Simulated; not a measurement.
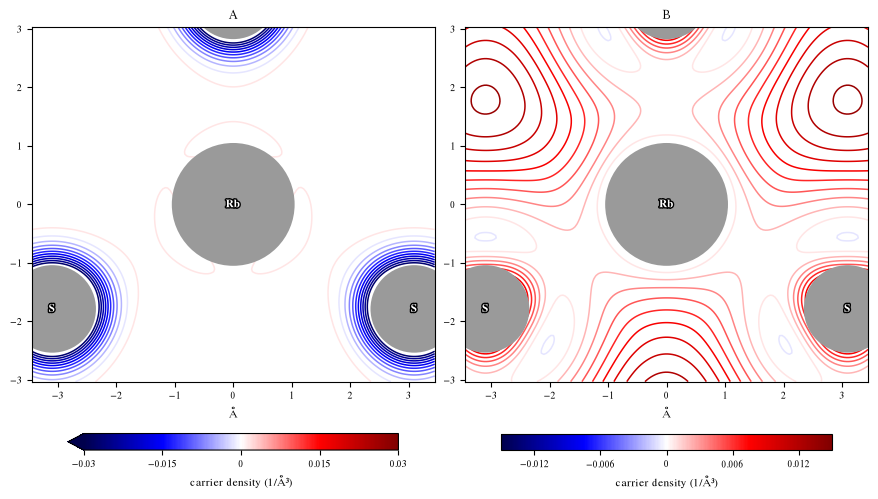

Rb$_{2}$S, doped once with holes and once with electrons (0.2 e in the calculation's cell of 6 atoms, uniform background, atoms fixed). Each panel shows the carrier's density (positive where it sits) on the (001) plane of the conventional cell; grey discs cover the cores. Cores are masked to 1.0 Å (Rb) and 0.7 Å (S).

Space group P6_3/mmc; the calculation finds a residual pressure of about −3 GPa at this fixed cell.

Theory: DFT PBE, scalar-relativistic, plane waves, PAW.

**Tell the hole from the electron.**

A is the hole: outside the cores it is densest at the edge of the masked core of S; it divides as S about 70 % and Rb about 30 %. B is the electron: outside the cores it is densest 2.0 Å from a rubidium nucleus; it divides as Rb about 60 % and S about 40 %. Shares are sums over atomic cells sized by the Bader volumes, which fill 55 % (Rb) and 45 % (S) of the cell, so only an excess over these marks a preference; they are shares of the net change, screening included, and the band-edge orbitals themselves can be more concentrated.

Run times: 16 s (hole) and 16 s (electron), on 2 threads of Arm Neoverse V2, on a shared host.
